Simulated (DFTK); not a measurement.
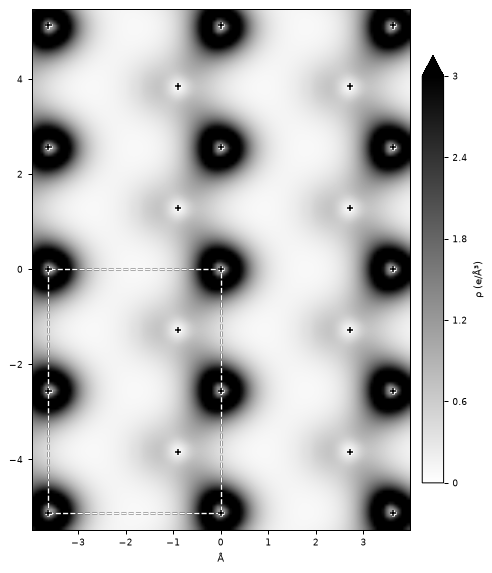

The valence charge density (pseudo) on a plane through atoms (crosses mark nuclei in the plane).

The calculation used Kohn-Sham DFT of a periodic cell, PBEsol, dojo.nc.sr.PBEsol.v0_4_1.standard.upf in DFTK 0.8.2.

Candidates:
A. WS₂, a = 3.16 Å, b = 3.16 Å, c = 18.49 Å, α = 90.00°, β = 90.00°, γ = 120.00°. Space group R3m; not relaxed (largest force 0.6 eV/Å).
B. TaC, a = 4.45 Å, b = 4.45 Å, c = 4.45 Å, α = 90.00°, β = 90.00°, γ = 90.00°. Space group Fm-3m.
C. BN, a = 3.63 Å, b = 3.63 Å, c = 3.63 Å, α = 90.00°, β = 90.00°, γ = 90.00°. Space group F-43m; a structure from a database of computed crystals, not necessarily the ambient phase; computed pressure about −6 GPa in this cell.

Which candidate gave the map?

Answer. Candidate C: BN on the (101) plane of the conventional cell, which holds N and B. B–N (1.57 Å): the density is about 1.4 e/Å³ at the midpoint.

Cost: 3 timed runs behind this (PBEsol single point; inputs of 2 to 3 atoms) took 69 s to 28 min of wall time each, on one thread of various AMD EPYC and Intel Xeon processors. Launch command: `julia --threads=1 run.jl`. The hosts were shared with other jobs.
